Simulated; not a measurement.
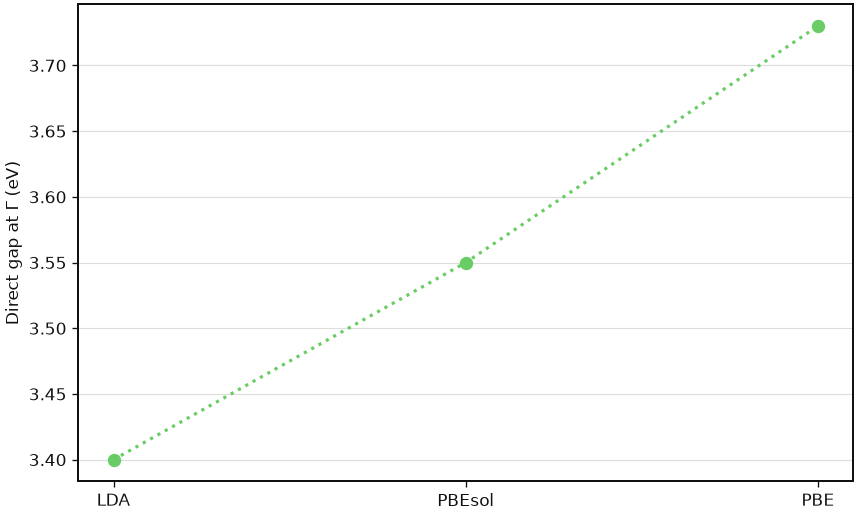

Direct gap at Γ, by several methods on one cell of fluorite-type CdF$_{2}$, space group Fm-3m (No. 225), 3 atoms in the primitive cell, volume scaled by a factor 0.94; cubic a = 5.278 Å. All runs are without spin-orbit coupling and carry no moments. The cell is at 14 GPa in PBE. The smallest gap is indirect or lies off these points.

> How do the methods rank at Γ?

From low to high: LDA 3.40, PBEsol 3.55, PBE 3.73 eV.

```
method      program  Γ (eV)
   LDA  LAPW    3.40
PBEsol  LAPW    3.55
   PBE  LAPW    3.73
```

Settings. LDA: all-electron LAPW, 9×9×9 k mesh, Fermi-Dirac smearing of 0.05 eV. PBEsol: all-electron LAPW, 9×9×9 k mesh, Fermi-Dirac smearing of 0.05 eV. PBE: all-electron LAPW, 9×9×9 k mesh, Fermi-Dirac smearing of 0.05 eV.

LDA, GGA and most meta-GGA functionals understate gaps. Over all k points computed the smallest gap is 3.04 eV in LDA, 3.17 eV in PBEsol and 3.35 eV in PBE, from the valence top at (0.222, 0.444, −0.333) in reduced coordinates to the conduction bottom at Γ, and a mesh with an odd division can miss a smaller one.

Timing: 3 timed runs behind this (inputs of 3 atoms) took 4.7 to 7.6 s of wall time each, on 2 threads of various AMD EPYC and Intel Xeon processors. The hosts were shared with other jobs. The program was a development build.
